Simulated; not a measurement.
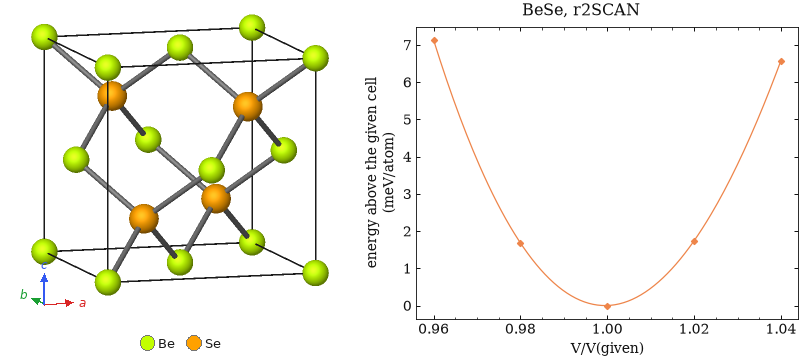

The plot gives the computed energy above the given cell against V/V(given) for BeSe, space group F-43m (No. 216). The conventional cell is drawn beside the plot.

Starting cell:
```cif
data_structure
_symmetry_space_group_name_H-M 'P 1'
_symmetry_Int_Tables_number 1
_cell_length_a 3.6507
_cell_length_b 3.6507
_cell_length_c 3.6507
_cell_angle_alpha 60.000
_cell_angle_beta 60.000
_cell_angle_gamma 60.000
_cell_volume 34.41
loop_
_atom_site_label
_atom_site_type_symbol
_atom_site_fract_x
_atom_site_fract_y
_atom_site_fract_z
_atom_site_occupancy
Be1 Be 0.00000 0.00000 0.00000 1
Se1 Se 0.75000 0.75000 0.75000 1
```

How it was computed, with an electronic-structure code: plane-wave density functional theory, PAW datasets, Gaussian smearing 0.05 eV: equation of state, the given zero-pressure cell scaled in volume with shape and atoms relaxed (as far as symmetry leaves them free). Level: r2SCAN, no spin polarisation. The state reached is without moments.

| setting | value |
| --- | --- |
| exact exchange fraction | 0 |
| fraction rule | fixed |
| exchange screening | 0 1/Å |
| wave cutoff | 500 eV |
| k mesh | 8×8×8 |

V(given) is 17.20 Å³/atom.

From this curve and the settings, what does the calculation give for the pressure at the same points?

The pressure falls from 3.47 GPa at V/V(given) 0.96 to −2.93 GPa at 1.04, and changes sign near 1.00.

```csv
V/V(given),pressure (GPa)
0.96,3.47
0.98,1.63
1.00,-0.04
1.02,-1.56
1.04,-2.93
```

Cost: 5 of the runs behind this (r2SCAN single point; inputs of 2 atoms) needed 0.9 to 1.2 s of wall time each (median 0.96 s), on 4 threads of Arm Neoverse V2. Launch command: `dft run input.yaml --threads 4 --pin off --max-ram 8192MiB --backend cpu --events-out ev --progress --plain --runs-dir out`. The hosts were shared, and the program was a development build.
